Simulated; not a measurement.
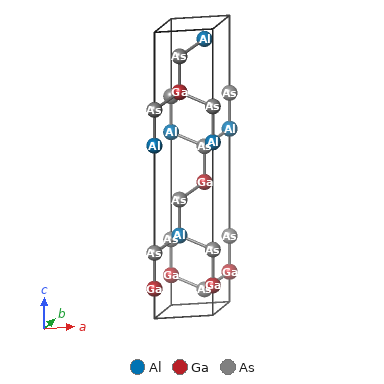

System: AlGaAs₂, space group R3m (No. 160). The picture shows the cell.

Starting cell:
```yaml
crystal:
  lattice:
    - [-4.00854, 0.00000, 0.00000]
    - [-2.00427, -3.47150, 0.00000]
    - [0.00000, 0.00000, 19.63293]
  atoms:
    - { symbol: Al, position: [0.66667, 0.66667, 0.93741] }
    - { symbol: Al, position: [0.00000, 0.00000, 0.60407] }
    - { symbol: Al, position: [0.33333, 0.33333, 0.27074] }
    - { symbol: Ga, position: [0.66667, 0.66667, 0.43777] }
    - { symbol: Ga, position: [0.00000, 0.00000, 0.10443] }
    - { symbol: Ga, position: [0.33333, 0.33333, 0.77110] }
    - { symbol: As, position: [0.66667, 0.66667, 0.06263] }
    - { symbol: As, position: [0.00000, 0.00000, 0.72930] }
    - { symbol: As, position: [0.33333, 0.33333, 0.39597] }
    - { symbol: As, position: [0.66667, 0.66667, 0.56273] }
    - { symbol: As, position: [0.00000, 0.00000, 0.22939] }
    - { symbol: As, position: [0.33333, 0.33333, 0.89606] }
```

How it was computed, with an electronic-structure code: rigid slide of a crystal across a plane by tilting cell vector c, one fault a cell, unrelaxed, by plane-wave density functional theory with PAW datasets, free energies less that of the undisturbed cell; scalar-relativistic. Level: PBEsol, no spin polarisation.

```json
{"setting": "wave cutoff", "value": "420 eV"}
{"setting": "k mesh", "value": "8×8×2"}
{"setting": "occupations", "value": "Gaussian"}
{"setting": "smearing width", "value": "0.05 eV"}
{"setting": "k shift", "value": "(0, 0, 0) (mesh steps)"}
{"setting": "start", "value": "relaxed"}
{"setting": "height of the cut", "value": "0 (fraction of cell vector c)"}
{"setting": "slip vector", "value": "(1, 1) (multiples of cell vectors a and b)"}
```

Predict the fault energy against slip. The slip takes the values 0.0000, 0.0833, 0.1667, 0.2500, 0.3333, 0.4167, 0.5000, 0.5833, 0.6667, 0.7500, 0.8333, 0.9167.

The highest fault energy among the points, a lower bound to the barrier to rigid slip along this vector, is 1640 mJ/m² at slip 0.667; a local minimum of 1100 mJ/m² at slip 0.417 lies on this line, which needn't make it a metastable fault. The spacing at cut is 2.46 Å.

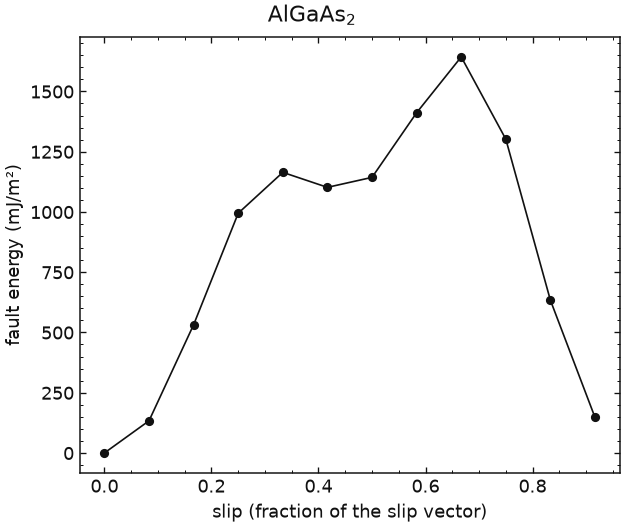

Caveats: gap closes along the scan on a mesh chosen for the insulator.

Cost: 12 of the runs behind this (PBEsol single point; inputs of 12 atoms) took 9.1 to 26 s of wall time each (median 18 s), on 2 threads of Intel Xeon 6975P-C (Granite Rapids). Launch command: `dft run input.yaml --threads 2 --pin off --max-ram 5120MiB --backend cpu --events-out ev --progress --plain --runs-dir out`. The hosts were shared, and the program was a development build.
